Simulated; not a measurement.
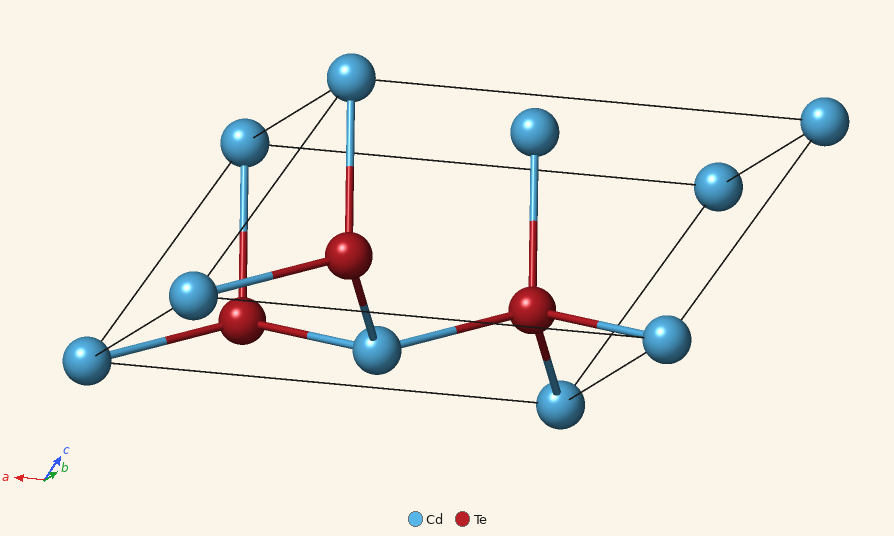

A ball-and-stick rendering, viewed from a general direction. The wireframe shows the conventional unit cell.

CdTe, space group Cm (No. 8), a = 8.10 Å, b = 4.68 Å, c = 4.68 Å, α = 90.00°, β = 125.26°, γ = 90.00°.

Results below were computed with DFT PBE, scalar-relativistic, plane waves, PAW; the settings were a plane-wave cutoff of 420 eV, k-points about 0.16 Å⁻¹ apart, Gaussian smearing of 0.05 eV, no spin polarisation.

### What is the electronic character?

A semiconductor at this level, with a gap of 0.54 eV on the k-mesh (the true edges may lie between mesh points, so the gap can be somewhat smaller).

### What is the pressure at this volume?

The computed pressure is 0.1 GPa, close to zero.

It goes back to a structure as deposited in the Crystallography Open Database. The cell was then strained or its atoms displaced on purpose. It was the input of a calculation with the program.

Cost: the PBE single point behind this (2 atoms in its input) took 46 s on one thread of Intel Xeon Platinum 8175M (Skylake/Cascade Lake), with a peak memory of 0.72 GiB. The host was shared, and the program was a development build.
